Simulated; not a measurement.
System: AlCu₃, space group Fm-3m (No. 225).

The given structure:
```
CELL_PARAMETERS angstrom
0.00000 2.89067 2.89067
2.89067 0.00000 2.89067
2.89067 2.89067 0.00000
ATOMIC_POSITIONS crystal
Al 0.00000 0.00000 0.00000
Cu 0.50000 0.50000 0.50000
Cu 0.25000 0.25000 0.25000
Cu 0.75000 0.75000 0.75000
```

Calculation: one atom of a crystal moved along a line, all else fixed, by plane-wave density functional theory with PAW datasets, free energies less that of the undisturbed cell; scalar-relativistic. Level: r2SCAN, no spin polarisation.

wave cutoff 500 eV; k mesh 14×14×14; occupations Gaussian; smearing width 0.15 eV; k shift (0, 0, 0) (mesh steps); start relaxed; moved atom 3; direction (0.7071, 0.7071, 0) (Cartesian unit vector).

Describe the result: the energy change and force along the direction (sum over moved atoms) against displacement. The displacement takes the values −0.60, −0.36, 0.00, 0.48 Å.

The energy rises on both sides of the starting structure, which is therefore the lowest of these points. The energy change is 1.48 eV/cell at displacement −0.60 Å and 0.87 eV/cell at 0.48 Å; the lowest computed point is at displacement 0.00 Å (0.00 eV/cell), and no other minimum shows among the points. The force along the direction (sum over moved atoms) falls from 6.0 eV/Å at displacement −0.60 Å to −4.2 eV/Å at 0.48 Å, and changes sign near 0.00 Å.

| displacement (Å) | energy change (eV/cell) | force along the direction (sum over moved atoms) (eV/Å) |
| --- | --- | --- |
| −0.60 | 1.48 | 6.0 |
| −0.36 | 0.45 | 2.8 |
| 0.00 | 0.00 | 0.0 |
| 0.48 | 0.87 | −4.2 |

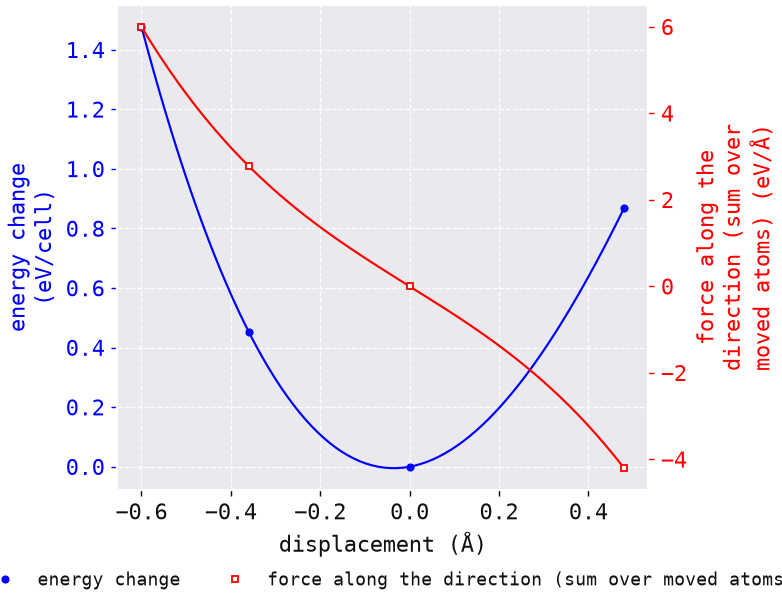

Time and hardware: 4 of the runs behind this (r2SCAN single point; inputs of 4 atoms) needed 28 s to 3.8 min of wall time each, on 1 to 2 threads of Intel Xeon at 2.5 GHz (Skylake/Cascade Lake), where recorded. Some hosts were shared with other jobs. The program was a development build.
